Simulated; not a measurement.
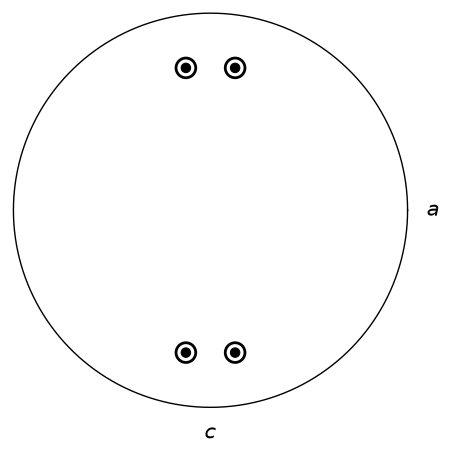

Stereographic projection: filled dots lie in the upper hemisphere, open rings in the lower. The b axis points at the viewer. The poles are all faces of one general form. Computed from the symmetry operations of a computed or model structure of composition CaC2.

Q: Name the crystal class.

A: mmm (D2h), order 8, orthorhombic system: three twofold axes, three mirror planes, an inversion centre.

Q: Which physical properties does it allow?

A: It is centrosymmetric, so neither piezoelectric nor pyroelectric; it is not chiral.

The r2SCAN single point behind this (3 atoms in its input) took 7.7 s (wall time) on one thread (processor not recorded). The program was a development build.
